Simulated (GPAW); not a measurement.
System: Te₂Mo, space group P6_3/mmc (No. 194).

The given structure:
```cif
data_structure
_symmetry_space_group_name_H-M 'P 1'
_symmetry_Int_Tables_number 1
_cell_length_a 3.5182
_cell_length_b 3.5182
_cell_length_c 13.9736
_cell_angle_alpha 90.000
_cell_angle_beta 90.000
_cell_angle_gamma 120.000
_cell_volume 149.79
loop_
_atom_site_label
_atom_site_type_symbol
_atom_site_fract_x
_atom_site_fract_y
_atom_site_fract_z
_atom_site_occupancy
Te1 Te 0.66667 0.33333 0.37900 1
Te2 Te 0.33333 0.66667 0.87900 1
Te3 Te 0.66667 0.33333 0.12100 1
Te4 Te 0.33333 0.66667 0.62100 1
Mo1 Mo 0.66667 0.33333 0.75000 1
Mo2 Mo 0.33333 0.66667 0.25000 1
```

Calculation (GPAW 26.7.0): PAW DFT in plane waves, on a grid or in atomic orbitals, no spin polarisation; energies at scaled volumes of the given cell, shape and fractions fixed, counted from the fit's minimum, third-order Birch-Murnaghan fit. Level: optPBE-vdW.

k mesh 5×5×2; occupations Fermi–Dirac; smearing width 0.05 eV; potentials GPAW PAW data sets (gpaw data 1.2.1); wave cutoff 600 eV; program settings basis pw.

What does the calculation give for the energy against volume? The volume takes the values 23.47, 23.97, 24.47, 24.96, 25.46, 25.96, 26.46 Å³/atom.

A third-order Birch–Murnaghan fit gives V0 = 26.18 Å³/atom, B0 = 89.5 GPa and B′ = 4.3. The energy is 95.26 meV/atom at volume 23.47 Å³/atom and 0.83 meV/atom at 26.46 Å³/atom; the lowest computed point is at volume 25.96 Å³/atom (0.52 meV/atom), and no other minimum shows.

```csv
volume (Å³/atom),energy (meV/atom)
23.47,95.26
23.97,61.13
24.47,35.34
24.96,17.13
25.46,5.74
25.96,0.52
26.46,0.83
```

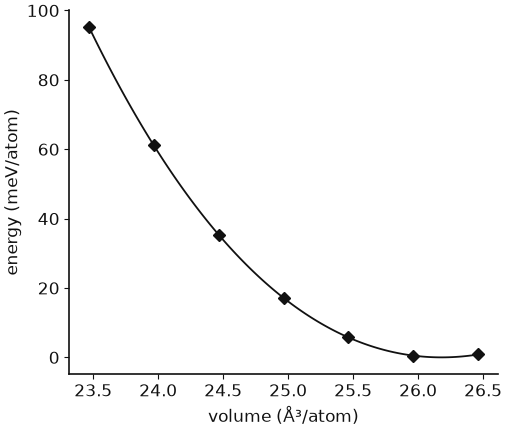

Caveats: coarse k mesh; the atomic fractions, and in a volume scan the shape, are frozen while scaling, which makes layered, chain and framework solids too stiff.

Run time: the optPBE-vdW equation of state behind this (6 atoms in its input) took 4.3 min of wall time on one thread of Intel Xeon Platinum 8488C (Sapphire Rapids). The host was shared with other jobs, which can slow a run.
